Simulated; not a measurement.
## Single-point calculation of Sc2C

- system: Sc2C (slab, 3 atoms in the cell)
- method: DFT PBE+D3(BJ), scalar-relativistic, plane waves, PAW, no spin polarisation

The structure derives from a Materials Project entry. Figures and captions count atoms from 1; the log counts them from 0 in places.

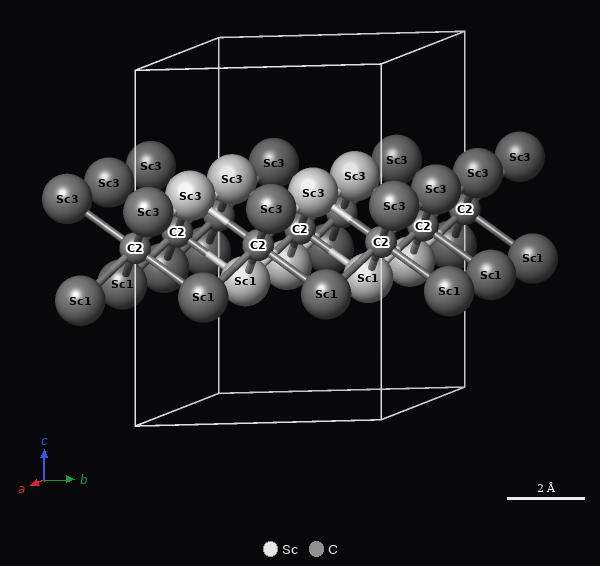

**Figure 1.** The input geometry (ball-and-stick view of the 2 × 2 repeat of the cell, with the vacuum cut short, seen slightly off an axis; neighbours outside the cell are drawn fainter; atoms are numbered from 1 in the order of the input).

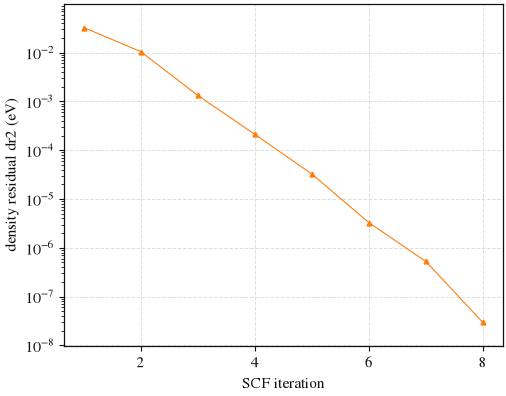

**Figure 2.** Convergence of the self-consistent field: density residual dr2 against the SCF iteration. The residual falls at every step.

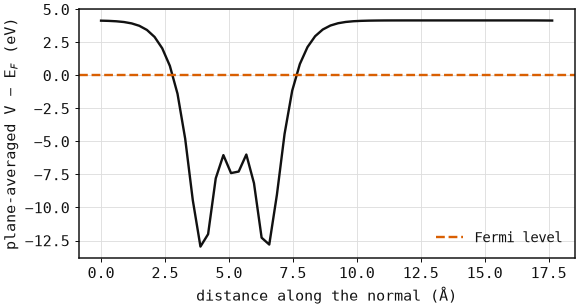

**Figure 3.** Plane average of the electrostatic potential energy of an electron across the cell, from the Fermi level. The vacuum level lies 4.16 eV above the Fermi level.

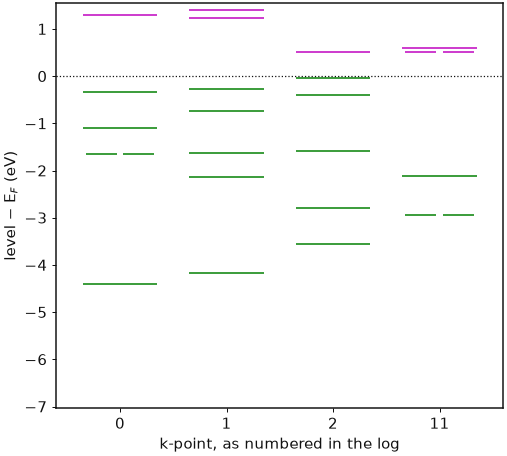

**Figure 4.** Kohn–Sham levels near the Fermi level (dotted) at the few k-points that the log prints; levels within 0.02 eV of each other stand side by side. The system is metallic on the full mesh.

The input and output of the run follow.

### The input
```yaml
crystal:
  lattice:
    - [3.2842019181, 0.0, 0.0]
    - [-1.642100959, 2.8442022922, 0.0]
    - [0.0, 0.0, 17.9378749829]
  atoms:
    - { symbol: Sc, position: [0.3333333333, 0.6666666667, 0.222991854] }
    - { symbol: C, position: [0.0, 0.0, 0.2909451368] }
    - { symbol: Sc, position: [0.6666666667, 0.3333333333, 0.3588984196] }
basis:
  ecutwfc: 420
kpoints:
  mp_grid: { grid: [9, 9, 1] }
hamiltonian:
  xc: pbe
  dispersion: d3bj
scf:
  occupations: { method: gaussian, width: 0.1 }
output:
  forces: true
  eigenvalues: true
efield:
  axis: 3
  dipole_correction: true
  ramp_width: 0.04
```

Run as:
```bash
dft run input.yaml --threads 1 --pin off --max-ram 3072MiB --backend cpu --events-out ev --progress --plain --runs-dir out
```

### Log
```
Engine: dft, aarch64-unknown-linux-gnu
Pseudopotentials: kind: paw
Pseudopotential: Sc, paw, valence charge 11, recommended cutoff 420 eV (normal), Sc.paw
Pseudopotential: C, paw, valence charge 4, recommended cutoff 420 eV (normal), C.paw
Functional definition: PBE
  parameter kappa = 0.804
  parameter beta = 0.06672455060314922
  exchange = pbe_x(kappa = kappa, mu = beta*pi^2/3)
  correlation = pbe_c(beta = beta)
Crystal: 3 atoms, lattice volume = 167.557 Å³
Basis set: ecut = 420 eV, 3311 PW (Γ), exchange–correlation on 48×48×240 points (8 copies of the dense FFT grid, shifted against one another)
Bands: 17, of which v1, the nominal top of the filled ones, is band 13 counted from 1 (12 counted from 0)
Symmetry: 6 space group operations
k-points: 12 of 81 (time reversal used)
Non-local potential: Sc, projectors of the file, l = 0: 3, l = 1: 2, l = 2: 3, l = 3: 1
Non-local potential: C, projectors of the file, l = 0: 2, l = 1: 2, l = 2: 1
PAW form: soft (Blöchl's): semilocal exchange-correlation on the pseudo side does not see the compensation charge
PAW one-centre angular grid: Sc, 590 points (default); XC on 64 Gauss nodes
PAW one-centre angular grid: C, 110 points (default); XC on 64 Gauss nodes
Initial density: superposition of atomic densities (neutral atoms: chi_scale 0, normalization atom), corrected by the library's trained network
Initial wavefunctions: pseudopotential atomic-orbital guess
Functional: x = pbe(κ = 0.804, μ = 0.2195149727645171), c = pbe(β = 0.06672455060314922)
SCF iter   1: F=—  HF=-4523.364788 eV  |F-HF|=—  |Δ(HF+E_count)|=         —  Δρ=3.08e-3  dr2=3.27e-2  ethr=1.77e-3  p=-0.000 e·Å  D=-1.79e-6 V/Å  ΔV_dip=0.00 eV  dr2_dipole=3.21e-8  V_vac-E_F(+/−)=3.95/3.95 eV  ⟨swp⟩=4.8  Hψ=1030  notcnv=0
efield: sawtooth ramp at fractional position 0.7709 (placed from the atoms, in the widest stretch of the axis that holds none; the zero of the levels goes with the place), width 0.0400; the density the first Hamiltonian is built on has a dipole p = -0.000 e·Å; the dipole correction subtracts the counter field D = -1.79e-6 V/Å, which shifts the + side's vacuum level by +0.00 eV against the − side's; the planar-averaged density in the ramp window peaks in size at 5.1e-5 e/Å³
preconditioner: auto → LDOS  [insulator: Δε(μ)=0.128 eV  Ē_g=4.794 eV  σ=0.100 eV  W_gap=0.53  n_scr=10 (ndim 8)  ℏωp=9.1 eV  f_vac=0.581  D(μ)=3.21/eV (n_scr^D=10)  ε∞_Penn≈4.6  β→1.0]
SCF iter   2: F=—  HF=-4523.363370 eV  |F-HF|=—  |Δ(HF+E_count)|=   1.42e-3  Δρ=2.10e-3  dr2=1.05e-2  ethr=1.26e-4  p=-0.000 e·Å  D=-2.17e-5 V/Å  ΔV_dip=0.00 eV  dr2_dipole=4.76e-8  V_vac-E_F(+/−)=4.04/4.04 eV  ⟨swp⟩=3.0  Hψ=504  notcnv=0
SCF iter   3: F=—  HF=-4523.362807 eV  |F-HF|=—  |Δ(HF+E_count)|=   5.63e-4  Δρ=7.71e-4  dr2=1.33e-3  ethr=4.06e-5  p=0.000 e·Å  D=2.51e-5 V/Å  ΔV_dip=-0.00 eV  dr2_dipole=6.85e-8  V_vac-E_F(+/−)=4.10/4.10 eV  ⟨swp⟩=3.0  Hψ=408  notcnv=0
SCF iter   4: F=—  HF=-4523.362824 eV  |F-HF|=—  |Δ(HF+E_count)|=   1.74e-5  Δρ=2.50e-4  dr2=2.12e-4  ethr=5.11e-6  p=0.000 e·Å  D=3.58e-6 V/Å  ΔV_dip=-0.00 eV  dr2_dipole=1.75e-8  V_vac-E_F(+/−)=4.12/4.12 eV  ⟨swp⟩=2.0  Hψ=266  notcnv=0
SCF iter   5: F=—  HF=-4523.362869 eV  |F-HF|=—  |Δ(HF+E_count)|=   4.46e-5  Δρ=8.40e-5  dr2=3.27e-5  ethr=8.16e-7  p=0.000 e·Å  D=1.63e-6 V/Å  ΔV_dip=-0.00 eV  dr2_dipole=5.37e-9  V_vac-E_F(+/−)=4.14/4.14 eV  ⟨swp⟩=2.1  Hψ=268  notcnv=0
SCF iter   6: F=—  HF=-4523.362846 eV  |F-HF|=—  |Δ(HF+E_count)|=   2.29e-5  Δρ=3.07e-5  dr2=3.29e-6  ethr=1.26e-7  p=0.000 e·Å  D=4.41e-6 V/Å  ΔV_dip=-0.00 eV  dr2_dipole=5.13e-10  V_vac-E_F(+/−)=4.15/4.15 eV  ⟨swp⟩=2.8  Hψ=332  notcnv=0
SCF iter   7: F=—  HF=-4523.362846 eV  |F-HF|=—  |Δ(HF+E_count)|=   3.28e-7  Δρ=1.37e-5  dr2=5.27e-7  ethr=1.27e-8  p=0.000 e·Å  D=1.45e-6 V/Å  ΔV_dip=-0.00 eV  dr2_dipole=3.85e-10  V_vac-E_F(+/−)=4.16/4.16 eV  ⟨swp⟩=2.0  Hψ=329  notcnv=0
SCF iter   8: F=-4523.362847 eV  HF=-4523.362847 eV  |F-HF|=4.80e-8  |Δ(HF+E_count)|=   2.89e-7  Δρ=3.85e-6  dr2=2.96e-8  ethr=3.85e-10  p=0.000 e·Å  D=1.66e-6 V/Å  ΔV_dip=-0.00 eV  dr2_dipole=8.49e-11  V_vac-E_F(+/−)=4.16/4.16 eV  ⟨swp⟩=7.2  Hψ=975  notcnv=0
SCF 1 converged in 8 iterations: F = -4523.362847 eV  dr2 = 2.96e-8
  greatest PAW one-centre occupation: 0.998 electrons in one spin orbital (limit 2), on the Sc atom at site 0 (counted from 0), in its partial waves of l = 0
SCF converged after 8 iterations
Free energy (F): -4523.362847 eV
Harris-Foulkes:  -4523.362847 eV  (|F-HF|=4.80e-8)
Internal energy: -4523.349225 eV  (E = F + TS)
E sigma→0 (E₀):  -4523.356036 eV
Entropy (-TS):   -0.013621 eV (-4.540 meV/atom)
Fermi energy:    0.495500 eV
Dipole field:    D = -0.000012 V/Å  (p = -0.000011 e·Å, saw-weighted, corrected)
Work function:   Φ+ = 4.1599 eV   Φ− = 4.1597 eV
Levels:          The Fermi level and band energies are counted from a zero that moves with the ramp; work functions are not
--- Per-component energies (eV) ---
  E_band       = -553.793278
  E_kinetic    = 612.627779
  E_local      = -13101.642383  (includes V_loc(G=0)·N_el)
  E_nonlocal   = 192.193491
  E_hartree    = 6150.061411
  E_xc         = -257.487481
  E_vxc        = -318.926380  (∫ρ·V_xc dr)
  E_paw        = -2009.713530  (= ΣΔE_a)
  E_vpaw       = -238.172968  (= ΣTr[D̂ρ^β])
  E_aug_tail   = 0.000030  (compensation charges beyond the density's cutoff)
  E_efield     = 0.000000  (sawtooth field / dipole correction)
  E_vefield    = 0.000000  (∫n·V_field dr)
  E_ewald      = 3891.260253
  E_disp       = -0.648796  (pairwise vdW)
  E_smearing   = -0.013621  (= −TS)
  E_closure    = 0.000000  (closes the sum)
  Σ components = -4523.362847   (vs F -4523.362847, Δ=0.00e0)
--- Forces (eV/Å), atoms counted from 1 ---
  atom   1  Sc     0.00000000    -0.00000000    -0.01479612
  atom   2  C     -0.00000000     0.00000000    -0.00001215
  atom   3  Sc    -0.00000000     0.00000000     0.01480881
  max |Σ_I F_I| component: 5.39e-7 eV/Å
--- Band table (eV; the first three rows and the last of 12) ---
  k-point 0: bands = ["-48.7544", "-48.6918", "-27.6528", "-27.2945", "-27.2291", "-27.2291", "-27.1827", "-27.1827", "-9.7753", "-3.9125", "-1.1531", "-1.1531", "-0.5919", "0.1547", "1.7971", "2.0995", "2.0995"]
  k-point 1: bands = ["-48.7480", "-48.6887", "-27.6419", "-27.3173", "-27.2509", "-27.2434", "-27.2158", "-27.1863", "-9.6505", "-3.6699", "-1.6419", "-1.1254", "-0.2452", "0.2260", "1.7243", "1.9006", "2.2587"]
  k-point 2: bands = ["-48.7312", "-48.6814", "-27.6173", "-27.4070", "-27.2991", "-27.2763", "-27.2693", "-27.1985", "-9.3351", "-3.0618", "-2.3047", "-1.0923", "0.1054", "0.4545", "1.0028", "2.1729", "2.6426"]
  k-point 11: bands = ["-48.6773", "-48.6773", "-27.5300", "-27.5282", "-27.5282", "-27.3750", "-27.3038", "-27.3038", "-8.5974", "-2.4393", "-2.4393", "-1.6105", "1.0146", "1.0146", "1.0991", "2.2539", "3.3202"]
```

### Summary

```tsv
quantity	value
outcome	converged
electrons treated	26
free energy	−4523.3628 eV
work function, top face	4.16 eV
work function, bottom face	4.16 eV
Fermi energy	0.495 eV
gap on the k-point mesh	none (metallic)
work function (upper face)	4.16 eV
largest force (length of the vector)	0.015 eV/Å
hardware	1 thread of Arm Neoverse V2, 24 GiB of memory available, shared host
wall time	3.6 s
peak memory	0.34 GiB
```
